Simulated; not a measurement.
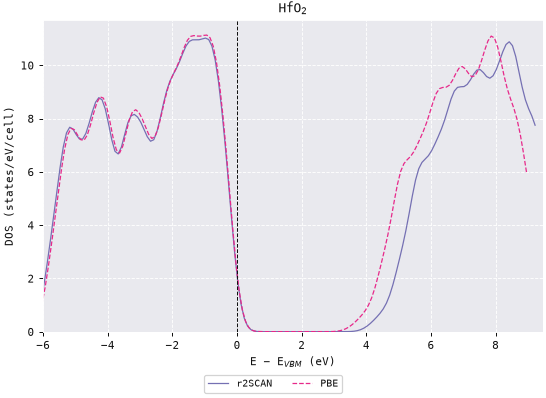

Total densities of states of HfO₂, space group Pnma, 12 atoms in the cell (a = 5.56 Å, b = 3.33 Å, c = 6.50 Å, α = 90.00°, β = 90.00°, γ = 90.00°), by two methods on the same cell. The DOS curves are built from the levels of the k mesh with Gaussians 0.55 eV wide, which also blur the band edges; ripples of that width can come from the mesh. Each is counted from its own valence-band top.

What changes from one method to the other?

Answer. r2SCAN gives a gap of 3.97 eV and PBE gives a gap of 3.46 eV.

Settings. r2SCAN: built-in PAW, no spin polarisation, no spin-orbit coupling, 5×8×4 k mesh, 500 eV cutoff, Fermi-Dirac smearing of 0.05 eV. PBE: built-in PAW, no spin polarisation, no spin-orbit coupling, 5×8×4 k mesh, 420 eV cutoff, Fermi-Dirac smearing of 0.05 eV.

Gaps are the smallest over all k points computed. Spin-orbit coupling is left out, which matters for Hf. LDA, GGA and most meta-GGA functionals understate gaps. The usual form of HfO2 is monoclinic. r2SCAN: the PAW data sets were made with another functional.

Wall times with 12 atoms in the input: PBE band structure, 34 s on 4 threads of Arm Neoverse V1; r2SCAN band structure, 47 s on 4 threads of Intel Xeon at 2.7 GHz. This isn't a like-for-like benchmark. The hosts were shared, so the times are rough. The program was a development build.
